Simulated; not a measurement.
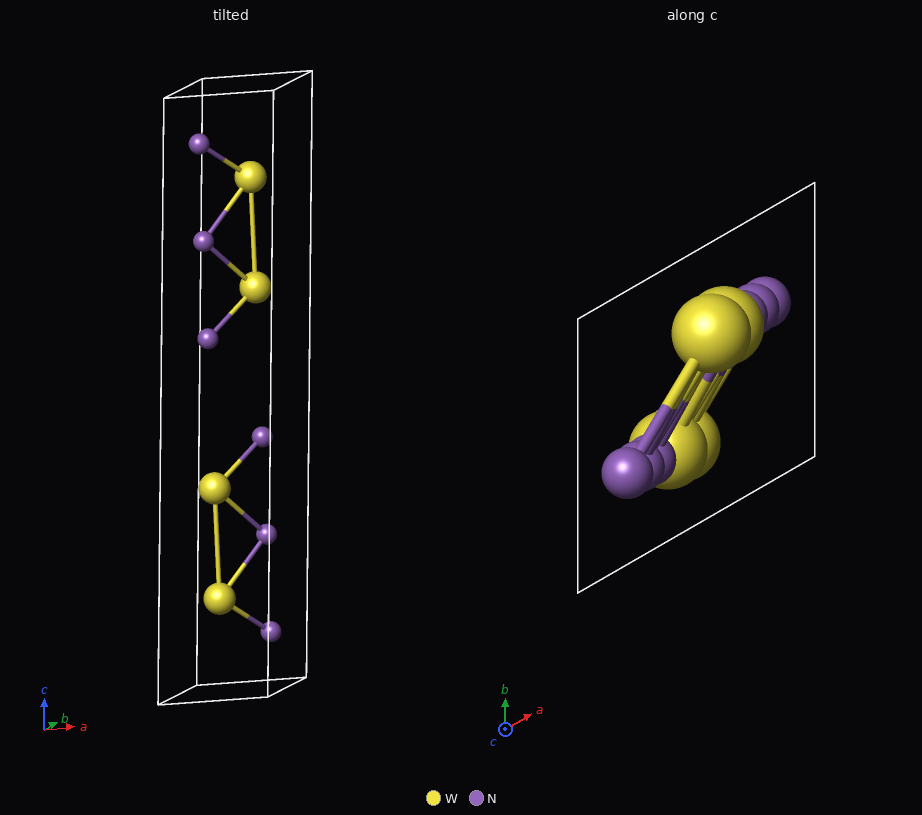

An orthographic ball-and-stick view of the structure, slightly off an axis and along the c axis. The wireframe shows the conventional unit cell.

Bond cut-offs: N–W up to 2.52 Å, W–W up to 2.98 Å (cut-off distances).

What ratio of elements does the structure have?

Answer. W$_{2}$N$_{3}$. The cell holds 4 W, 6 N, counting shared atoms by their share.

What kind of lattice is this?

Answer. Primitive triclinic.

Name the space group.

Answer. P-1 (No. 2).

How do the bonded atoms link up through the crystal?

Answer. The contacts within bonding distance build W2N3 layers parallel to (001).

The cell started as a structure listed in the Materials Project. The cell was then strained or its atoms displaced on purpose. The program was used for an electronic-structure calculation on it.

Timing: a run of the PBEsol single point behind this (10 atoms in its input) took 41 s on 2 threads of Intel Xeon at 2.8 GHz (Skylake/Cascade Lake), with a peak memory of 1.4 GiB. The host was shared, and the program was a development build.
